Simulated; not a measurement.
Phonon calculation, with input and output: TaC (part 1 of 2)

The run: phonon calculation of TaC (Fm-3m, 2 atoms in the cell). Method and program: DFT PBE, scalar-relativistic, plane waves, PAW, no spin polarisation.

The structure derives from an entry of the Crystallography Open Database. It belongs to a series of runs on one base structure; here: electron-phonon coupling, resistivity and closed forms of Tc. Figures and captions count atoms from 1; the log counts them from 0 in places.

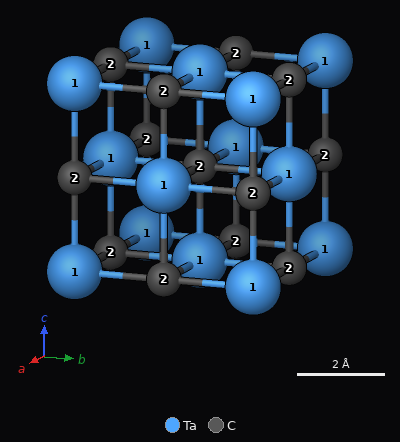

**Figure 1.** The input geometry (ball-and-stick view of the cell 4 times as large as that of the calculation, set on its symmetry axes, seen slightly off an axis; atoms are numbered from 1 in the order of the input). Near neighbours in the crystal (not all of them lie inside the picture): Ta has 6 C at 2.24 Å; C has 6 Ta at 2.24 Å.

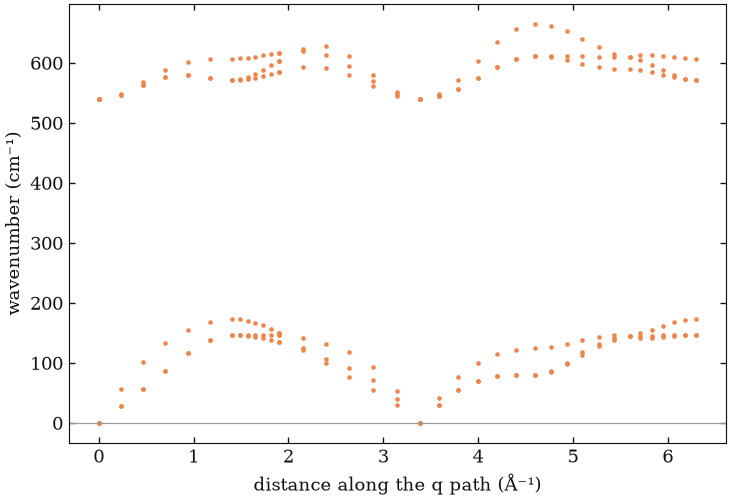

**Figure 2.** Phonon frequencies along the path of the input (imaginary ones negative). The highest is 664 cm⁻¹; no branch is clearly imaginary on this path.

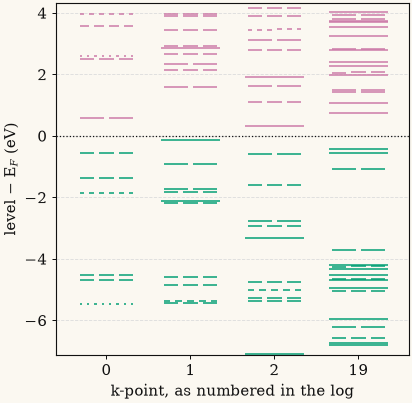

**Figure 3.** Kohn–Sham levels near the Fermi level (dotted) at the few k-points that the log prints; levels within 0.02 eV of each other stand side by side. The system is metallic on the full mesh.

These pictures come from the run below.

### The input
```yaml
crystal:
  lattice:
    - [0.0, 2.2378321104, 2.2378321104]
    - [2.2378321104, 0.0, 2.2378321104]
    - [2.2378321104, 2.2378321104, 0.0]
  atoms:
    - { symbol: Ta, position: [0.0, 0.0, 0.0] }
    - { symbol: C, position: [0.5, 0.5, 0.5] }
basis:
  ecutwfc: 420
  ecutrho_ratio: 4
kpoints:
  mp_grid: { grid: [14, 14, 14] }
hamiltonian:
  xc: pbe
scf:
  occupations: { method: methfessel_paxton, width: 0.2 }
output: {}
phonons:
  supercell: [2, 2, 2]
  qpath:
    path:
      - [[0.0, 0.0, 0.0], [0.5, 0.0, 0.5], [0.625, 0.25, 0.625]]
      - [[0.375, 0.375, 0.75], [0.0, 0.0, 0.0], [0.5, 0.5, 0.5], [0.5, 0.25, 0.75], [0.5, 0.0, 0.5]]
    npoints: 6
  electrical_resistivity: { mesh: [28, 28, 28], temperatures: [50, 100, 200, 300, 500] }
  superconductivity: { mesh: [28, 28, 28], eliashberg_equations: false }
```

Launch command:
```bash
dft run input.yaml --threads 8 --pin off --max-ram 15360MiB --backend cpu --events-out ev --progress --plain --runs-dir out
```

### Log
```
Engine: dft, x86_64-unknown-linux-gnu
Pseudopotentials: kind: paw
Pseudopotential: Ta, paw, valence charge 13, recommended cutoff 420 eV (normal), Ta.paw
Pseudopotential: C, paw, valence charge 4, recommended cutoff 420 eV (normal), C.paw
Functional definition: PBE
  parameter kappa = 0.804
  parameter beta = 0.06672455060314922
  exchange = pbe_x(kappa = kappa, mu = beta*pi^2/3)
  correlation = pbe_c(beta = beta)
Crystal: 16 atoms, lattice volume = 179.309 Å³
Basis set: ecut = 420 eV, 3479 PW (Γ), exchange–correlation on 90×90×90 points (8 copies of the dense FFT grid, shifted against one another)
Bands: 104, of which v1, the nominal top of the filled ones, is band 68 counted from 1 (67 counted from 0)
Symmetry: 384 space group operations
k-points: 20 of 343
Non-local potential: Ta, projectors of the file, l = 0: 3, l = 1: 2, l = 2: 2, l = 3: 1
Non-local potential: C, projectors of the file, l = 0: 2, l = 1: 2, l = 2: 1
PAW form: soft (Blöchl's): semilocal exchange-correlation on the pseudo side does not see the compensation charge
PAW one-centre angular grid: Ta, 590 points (default); XC on 64 Gauss nodes
PAW one-centre angular grid: C, 110 points (default); XC on 64 Gauss nodes
Initial density: handed on by an earlier stage of this run
Initial wavefunctions: those handed on with the density
Functional: x = pbe(κ = 0.804, μ = 0.2195149727645171), c = pbe(β = 0.06672455060314922)
SCF iter   1: F=—  HF=-81475.050217 eV  |F-HF|=—  |Δ(HF+E_count)|=         —  Δρ=1.26e-7  dr2=9.04e-12  ethr=1.00e-12  ⟨swp⟩=3.0  Hψ=4962  notcnv=0
preconditioner: auto → Kerker (q_TF=auto, 2.605 Å⁻¹)  [metal: Δε(μ)=0.024 eV  Ē_g=10.196 eV  σ=0.200 eV  W_gap=0.10  n_scr=58 (ndim 8)  ℏωp=23.5 eV  f_vac=0.000  D(μ)=7.44/eV (n_scr^D=58)]
SCF iter   2: F=-81475.050217 eV  HF=-81475.050217 eV  |F-HF|=0.00e0  |Δ(HF+E_count)|=  2.91e-11  S|Δr|=    0.00e0  Δρ=6.84e-8  dr2=2.84e-12  ethr=1.00e-12  ⟨swp⟩=3.0  Hψ=4724  notcnv=0
SCF 1 converged in 2 iterations: F = -81475.050217 eV  dr2 = 2.84e-12
  greatest PAW one-centre occupation: 0.999 electrons in one spin orbital (limit 2), on the Ta atom at site 14 (counted from 0), in its partial waves of l = 0
phonons: the bands overlap, so this run is a metal and interpolates without the dipole-dipole term. If the crystal is really an insulator or semiconductor, its LO-TO splitting is missing
Symmetry: 8 space group operations
k-points: 40 of 343 (time reversal used)
iter 1 solved again at ethr=2.81e-8 eV; its pass at ethr=3.10e-3 eV (dr2=3.82e-5 eV) is discarded
SCF iter   1: F=—  HF=-81475.050001 eV  |F-HF|=—  |Δ(HF+E_count)|=         —  Δρ=1.21e-4  dr2=4.25e-5  ethr=2.81e-8  ⟨swp⟩=3.3  Hψ=15523  notcnv=0  defer=40
preconditioner: auto → Kerker (q_TF=auto, 2.605 Å⁻¹)  [metal: Δε(μ)=0.023 eV  Ē_g=10.196 eV  σ=0.200 eV  W_gap=0.10  n_scr=58 (ndim 8)  ℏωp=23.5 eV  f_vac=0.000  D(μ)=7.44/eV (n_scr^D=58)]
SCF iter   2: F=—  HF=-81475.049994 eV  |F-HF|=—  |Δ(HF+E_count)|=   6.61e-6  S|Δr|=    0.00e0  Δρ=6.84e-5  dr2=1.64e-5  ethr=2.81e-8  ⟨swp⟩=1.3  Hψ=3198  notcnv=0  defer=40
SCF iter   3: F=—  HF=-81475.049987 eV  |F-HF|=—  |Δ(HF+E_count)|=   6.83e-6  S|Δr|=    0.00e0  Δρ=1.07e-5  dr2=5.82e-7  ethr=1.21e-8  ⟨swp⟩=2.0  Hψ=4432  notcnv=0  defer=40
SCF iter   4: F=—  HF=-81475.050180 eV  |F-HF|=—  |Δ(HF+E_count)|=   1.93e-4  S|Δr|=    0.00e0  Δρ=3.25e-6  dr2=1.79e-8  ethr=4.28e-10  ⟨swp⟩=2.0  Hψ=4579  notcnv=0  defer=40
SCF iter   5: F=—  HF=-81475.050180 eV  |F-HF|=—  |Δ(HF+E_count)|=   3.10e-9  S|Δr|=    0.00e0  Δρ=5.17e-7  dr2=5.98e-10  ethr=1.31e-11  ⟨swp⟩=2.0  Hψ=4551  notcnv=0  defer=40
SCF iter   6: F=—  HF=-81475.050180 eV  |F-HF|=—  |Δ(HF+E_count)|=  8.73e-11  S|Δr|=    0.00e0  Δρ=9.13e-8  dr2=2.27e-11  ethr=1.00e-12  ⟨swp⟩=2.6  Hψ=5222  notcnv=0  defer=40
SCF iter   7: F=-81475.050180 eV  HF=-81475.050180 eV  |F-HF|=2.91e-11  |Δ(HF+E_count)|=  4.37e-11  S|Δr|=    0.00e0  Δρ=1.83e-8  dr2=9.23e-13  ethr=1.00e-12  ⟨swp⟩=5.1  Hψ=14017  notcnv=0
SCF 2 converged in 7 iterations: F = -81475.050180 eV  dr2 = 9.23e-13
  greatest PAW one-centre occupation: 0.999 electrons in one spin orbital (limit 2), on the Ta atom at site 0 (counted from 0), in its partial waves of l = 0
iter 1 solved again at ethr=2.39e-8 eV; its pass at ethr=3.10e-3 eV (dr2=3.25e-5 eV) is discarded
SCF iter   1: F=—  HF=-81475.049979 eV  |F-HF|=—  |Δ(HF+E_count)|=         —  Δρ=1.19e-4  dr2=2.81e-5  ethr=2.39e-8  ⟨swp⟩=2.1  Hψ=12764  notcnv=0  defer=40
SCF iter   2: F=—  HF=-81475.049976 eV  |F-HF|=—  |Δ(HF+E_count)|=   3.34e-6  S|Δr|=    0.00e0  Δρ=6.82e-5  dr2=1.03e-5  ethr=2.07e-8  ⟨swp⟩=1.4  Hψ=3257  notcnv=0  defer=40
SCF iter   3: F=—  HF=-81475.050167 eV  |F-HF|=—  |Δ(HF+E_count)|=   1.91e-4  S|Δr|=    0.00e0  Δρ=9.31e-6  dr2=1.28e-7  ethr=7.55e-9  ⟨swp⟩=2.0  Hψ=4584  notcnv=0  defer=40
SCF iter   4: F=—  HF=-81475.050167 eV  |F-HF|=—  |Δ(HF+E_count)|=   1.17e-8  S|Δr|=    0.00e0  Δρ=7.85e-7  dr2=8.17e-10  ethr=9.38e-11  ⟨swp⟩=2.0  Hψ=5278  notcnv=0  defer=40
SCF iter   5: F=—  HF=-81475.050167 eV  |F-HF|=—  |Δ(HF+E_count)|=  2.91e-10  S|Δr|=    0.00e0  Δρ=2.44e-7  dr2=1.21e-10  ethr=1.00e-12  ⟨swp⟩=2.1  Hψ=5254  notcnv=0  defer=40
SCF iter   6: F=-81475.050167 eV  HF=-81475.050167 eV  |F-HF|=2.91e-11  |Δ(HF+E_count)|=    0.00e0  S|Δr|=    0.00e0  Δρ=3.50e-8  dr2=2.37e-12  ethr=1.00e-12  ⟨swp⟩=5.0  Hψ=15276  notcnv=0
SCF 3 converged in 6 iterations: F = -81475.050167 eV  dr2 = 2.37e-12
  greatest PAW one-centre occupation: 0.999 electrons in one spin orbital (limit 2), on the Ta atom at site 6 (counted from 0), in its partial waves of l = 0
Crystal: 2 atoms, lattice volume = 22.414 Å³
Basis set: ecut = 420 eV, 411 PW (Γ), exchange–correlation on 48×48×48 points (8 copies of the dense FFT grid, shifted against one another)
Bands: 13, of which v1, the nominal top of the filled ones, is band 9 counted from 1 (8 counted from 0)
Symmetry: 48 space group operations
k-points: 104 of 2744
Initial density: superposition of atomic densities (neutral atoms: chi_scale 0, normalization atom), corrected by the library's trained network
Initial wavefunctions: pseudopotential atomic-orbital guess
SCF iter   1: F=—  HF=-10184.381239 eV  |F-HF|=—  |Δ(HF+E_count)|=         —  Δρ=1.66e-3  dr2=3.44e-4  ethr=1.77e-3  ⟨swp⟩=5.3  Hψ=6745  notcnv=0
preconditioner: auto → none  [metal: Δε(μ)=0.024 eV  Ē_g=10.212 eV  σ=0.200 eV  W_gap=0.10  n_scr=8 (ndim 8)  ℏωp=23.5 eV  f_vac=0.000  D(μ)=0.93/eV (n_scr^D=8)  sad-step TF]
SCF iter   2: F=—  HF=-10184.381208 eV  |F-HF|=—  |Δ(HF+E_count)|=   3.16e-5  S|Δr|=    0.00e0  Δρ=1.13e-3  dr2=1.93e-4  ethr=2.02e-6  ⟨swp⟩=2.2  Hψ=2805  notcnv=0
SCF iter   3: F=—  HF=-10184.381282 eV  |F-HF|=—  |Δ(HF+E_count)|=   7.47e-5  S|Δr|=    0.00e0  Δρ=3.98e-4  dr2=1.71e-5  ethr=1.14e-6  ⟨swp⟩=2.0  Hψ=1789  notcnv=0
SCF iter   4: F=—  HF=-10184.381276 eV  |F-HF|=—  |Δ(HF+E_count)|=   6.46e-6  S|Δr|=    0.00e0  Δρ=1.27e-4  dr2=1.29e-6  ethr=1.00e-7  ⟨swp⟩=2.2  Hψ=2232  notcnv=0
SCF iter   5: F=—  HF=-10184.381277 eV  |F-HF|=—  |Δ(HF+E_count)|=   1.28e-6  S|Δr|=    0.00e0  Δρ=1.65e-5  dr2=2.58e-8  ethr=7.57e-9  ⟨swp⟩=2.0  Hψ=2229  notcnv=0
SCF iter   6: F=—  HF=-10184.381277 eV  |F-HF|=—  |Δ(HF+E_count)|=  9.82e-11  S|Δr|=    0.00e0  Δρ=9.60e-7  dr2=1.65e-10  ethr=1.52e-10  ⟨swp⟩=2.8  Hψ=2339  notcnv=0
SCF iter   7: F=-10184.381277 eV  HF=-10184.381277 eV  |F-HF|=1.09e-11  |Δ(HF+E_count)|=    0.00e0  S|Δr|=    0.00e0  Δρ=3.93e-7  dr2=1.24e-11  ethr=1.00e-12  ⟨swp⟩=2.6  Hψ=2469  notcnv=0
SCF 4 converged in 7 iterations: F = -10184.381277 eV  dr2 = 1.24e-11
NSCF: frozen V_eff on 624 k-points
SCF converged after 2 iterations
Stability not checked: this state was not tested for a lower state beside it, because cold or Methfessel-Paxton smearing, or corrected tetrahedra, fill the levels in a way that the test cannot read (fill_not_monotonic; see scf.lower_state_search)
Free energy (F): -81475.050217 eV
Harris-Foulkes:  -81475.050217 eV  (|F-HF|=0.00e0)
Internal energy: -81475.033895 eV  (E = F + TS)
E sigma→0 (E₀):  -81475.046136 eV
Entropy (-TS):   -0.016322 eV (-1.020 meV/atom)
Fermi energy:    19.793581 eV
--- Per-component energies (eV) ---
  E_band       = -552.005813
  E_kinetic    = 3649.460941
  E_local      = -4488.680227  (includes V_loc(G=0)·N_el)
  E_nonlocal   = 326.519098
  E_hartree    = 1521.568440
  E_xc         = -2143.098624
  E_vxc        = -2123.704884  (∫ρ·V_xc dr)
  E_paw        = -67966.582855  (= ΣΔE_a)
  E_vpaw       = -958.738951  (= ΣTr[D̂ρ^β])
  E_aug_tail   = 0.001317  (compensation charges beyond the density's cutoff)
  E_ewald      = -12374.221985
  E_smearing   = -0.016322  (= −TS)
  E_closure    = -0.000000  (closes the sum)
  Σ components = -81475.050217   (vs F -81475.050217, Δ=0.00e0)
--- Forces (eV/Å), atoms counted from 1 ---
  atom   1  Ta     0.00000000    -0.00000000    -0.00000000
  atom   2  C     -0.00000000    -0.00000000    -0.00000000
  atom   3  Ta     0.00000000    -0.00000000    -0.00000000
  atom   4  C      0.00000000     0.00000000    -0.00000000
  atom   5  Ta     0.00000000    -0.00000000    -0.00000000
  atom   6  C     -0.00000000     0.00000000    -0.00000000
  atom   7  Ta     0.00000000    -0.00000000    -0.00000000
  atom   8  C     -0.00000000    -0.00000000    -0.00000000
  atom   9  Ta     0.00000000    -0.00000000     0.00000000
  atom  10  C      0.00000000    -0.00000000    -0.00000000
  atom  11  Ta     0.00000000    -0.00000000     0.00000000
  atom  12  C     -0.00000000    -0.00000000    -0.00000000
  atom  13  Ta     0.00000000    -0.00000000     0.00000000
  atom  14  C      0.00000000    -0.00000000     0.00000000
  atom  15  Ta     0.00000000    -0.00000000     0.00000000
  atom  16  C      0.00000000     0.00000000    -0.00000000
  max |Σ_I F_I| component: 3.88e-28 eV/Å
--- Band table (eV; the first three rows and the last of 20) ---
```

Cost: the PBE phonon run behind this took 3 min of wall time on 8 threads of Intel Xeon at 2.5 GHz (Skylake/Cascade Lake), with a peak memory of 2 GiB. The host was shared, so the time is rough. The program was a development build.
